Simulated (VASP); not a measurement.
System: NbIr3, space group Pm-3m, 4 atoms in the cell.

```xyz
4
Lattice="3.8900 0.0000 0.0000 0.0000 3.8900 0.0000 0.0000 0.0000 3.8900" Properties=species:S:1:pos:R:3 pbc="T T T"
Nb    0.0000    0.0000    0.0000
Ir    0.0000    1.9450    1.9450
Ir    1.9450    0.0000    1.9450
Ir    1.9450    1.9450    0.0000
```

Level of theory: PBE, VASP PAW PBE potentials, release 64 (Nb_sv, Ir), no spin polarisation, no spin-orbit coupling, 9×9×9 k mesh in the self-consistent step, 520 eV cutoff, Fermi-Dirac smearing of 0.05 eV; code VASP 6.6.1.

Predict the main features of the density of states.

It is a metal. The density of states at the Fermi level is about 1.5 per eV and cell (mean within 0.25 eV), or 0.38 per atom. By projected weight, the states within 0.3 eV of the Fermi level are Ir d (79 %). The tallest peak in the window is at −2.6 eV; by projected weight it is Ir d (80 %).

The density of states was taken on a 14×14×14 mesh with the tetrahedron method. Spin-orbit coupling is left out, which matters for Ir.

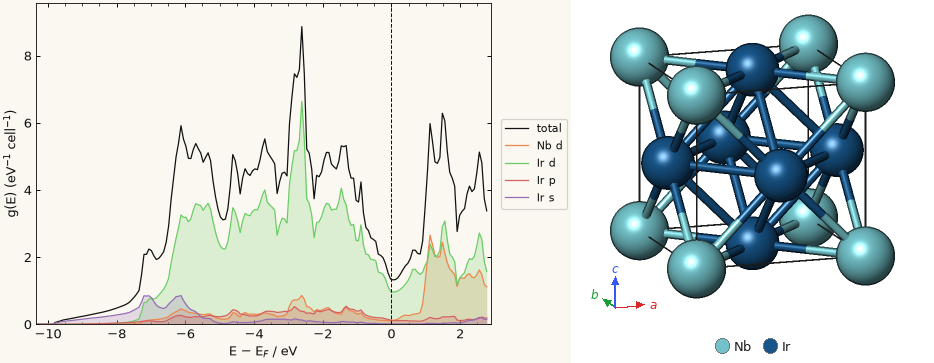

Density of states, beside the structure. Energies are counted from the Fermi level. The partial curves are projected inside the PAW spheres; the rest of the total lies in parts that aren't drawn and between the spheres.

Run time: the VASP run behind this (4 atoms in its input) needed 2.4 min of wall time on one MPI rank of Intel Xeon Platinum 8488C (Sapphire Rapids). The command was `mpirun -np 1 vasp_std > vasp.out`. The host was shared, so the time is rough.
